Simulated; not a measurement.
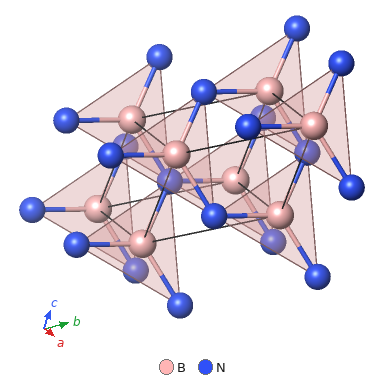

System: BN, space group R3m (No. 160). The picture shows the cell.

The given structure:
```yaml
crystal:
  lattice:
    - [1.25112, 0.72234, 3.37293]
    - [-1.25112, 0.72234, 3.37293]
    - [0.00000, -1.44467, 3.37293]
  atoms:
    - { symbol: B, position: [0.99967, 0.99967, 0.99967] }
    - { symbol: N, position: [0.33276, 0.33276, 0.33276] }
```

How it was computed, with an electronic-structure code: homogeneous strain of a crystal along one Voigt pattern with engineering shear, fractional coordinates fixed, by plane-wave density functional theory with PAW datasets, free energies less that of the undisturbed cell, pressure positive in compression; scalar-relativistic. Level: LDA, no spin polarisation.

```csv
setting,value
wave cutoff,420 eV
k mesh,12×12×12
occupations,Gaussian
smearing width,0.05 eV
k shift,"(0, 0, 0) (mesh steps)"
start,as given
strain pattern,"(1, 0, 0, 0, 0, 0) (xx yy zz yz xz xy with engineering shear)"
```

Predict the energy change, tensile stress summed over the strain pattern and pressure against strain. The strain takes the values −0.1000, −0.0750, −0.0500, −0.0250, 0.0000, 0.0250, 0.0500, 0.0750, 0.0875, 0.1000.

The energy rises on both sides of the starting structure, which is therefore the lowest of these points. The energy change is 282 meV/atom at strain −0.1000 and 238 meV/atom at 0.1000; the lowest computed point is at strain 0.0000 (0 meV/atom). The tensile stress summed over the strain pattern rises from −117 GPa at strain −0.1000 to 70 GPa at 0.1000, and changes sign near −0.006. The pressure falls from 44.6 GPa at strain −0.1000 to −29.5 GPa at 0.1000, and changes sign near −0.011.

```tsv
strain	energy change (meV/atom)	tensile stress summed over the strain pattern (GPa)	pressure (GPa)
-0.1000	282	-117	44.6
-0.0750	143	-79	29.4
-0.0500	54	-46	16.4
-0.0250	8	-18	5.2
0.0000	0	6	-4.2
0.0250	23	26	-12.3
0.0500	74	44	-19.1
0.0750	147	58	-24.8
0.0875	190	64	-27.3
0.1000	238	70	-29.5
```

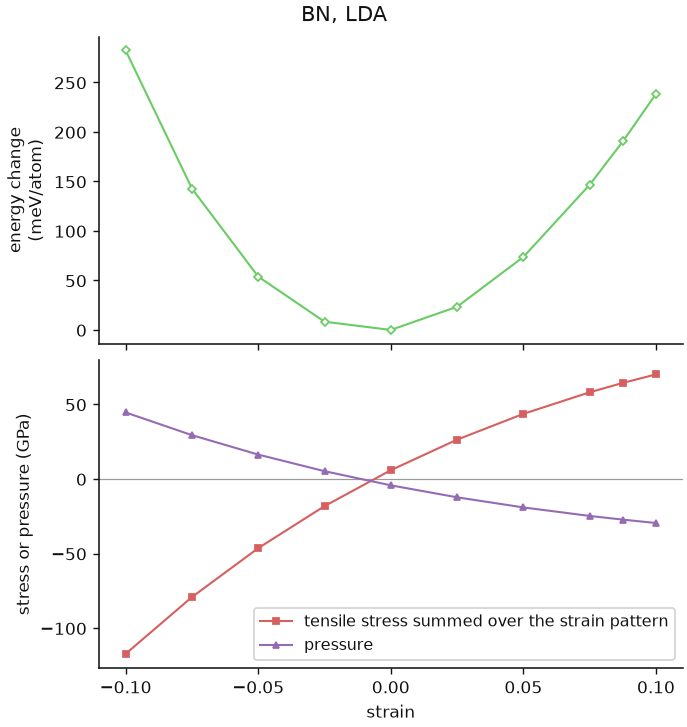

Limits of the calculation: reference crystal is not relaxed.

Time and hardware: 10 of the runs behind this (LDA single point; inputs of 2 atoms) took 5 to 25 s of wall time each (median 13 s), on one thread of Intel Xeon at 2.5 GHz (Skylake/Cascade Lake). Launch command: `dft run input.yaml --threads 1 --pin off --max-ram 2560MiB --backend cpu --events-out ev --progress --plain --runs-dir out`. The hosts were shared, so the times are rough. The program was a development build.
